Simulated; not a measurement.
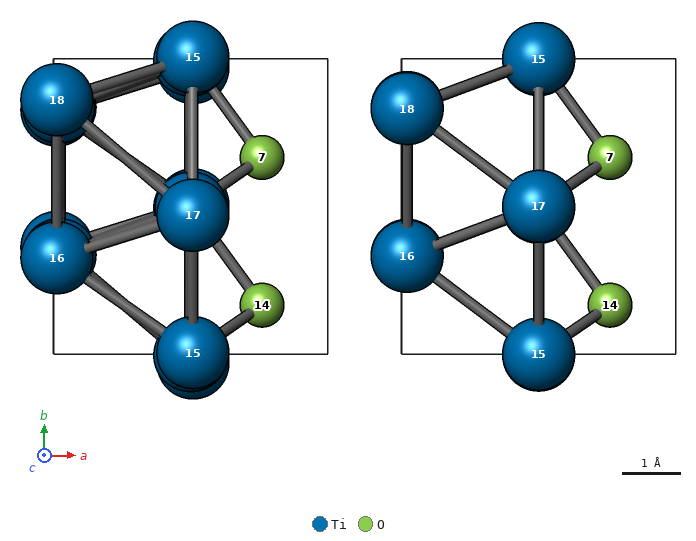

Two geometries of a slab of composition Ti8O (cut from the P-31m phase), drawn at one scale. One is the start of a relaxation, the other its converged end. A ball-and-stick model of the cell of the calculation, outlined in the plane, without the vacuum (origin shifted), seen along the c axis.

All numbers below come from DFT PBE, scalar-relativistic, plane waves, PAW. Set-up: plane-wave cutoff 420 eV; k-point mesh 7 × 7 × 1; occupations gaussian; smearing width 0.1 eV; no spin polarisation; dipole correction; atoms relaxed in a fixed cell; force threshold 0.02 eV/Å; at most 60 steps.

### Which of the two is the end point?

The left one is the relaxed one. Case: (1 0 0) slab, atoms relaxed. The slab is the (1 0 0) face of Ti6O. Over 5 geometry steps the energy falls by 0.540 eV per cell of the calculation. The largest force component goes from 0.75 to 0.006 eV/Å. The largest moves relative to the layer's centre, 0.20 Å, are those of Ti atoms. Largest moves by element: Ti 0.20 Å, O 0.05 Å. The lattice vectors keep their values. Among the contacts that change: Ti–Ti 2.838 → 3.090 Å, Ti–Ti 2.963 → 2.747 Å, Ti–Ti 3.016 → 2.858 Å, Ti–Ti 2.963 → 2.809 Å. Bond angles that change, for instance: Ti–O–Ti 180.0° → 175.0°, Ti–O–Ti 91.2° → 87.3°, Ti–O–Ti 180.0° → 176.2°. Cost: 13 min on 2 threads of Intel(R) Xeon(R) Platinum 8488C (Sapphire Rapids) (shared host), peak memory 2.1 GiB.
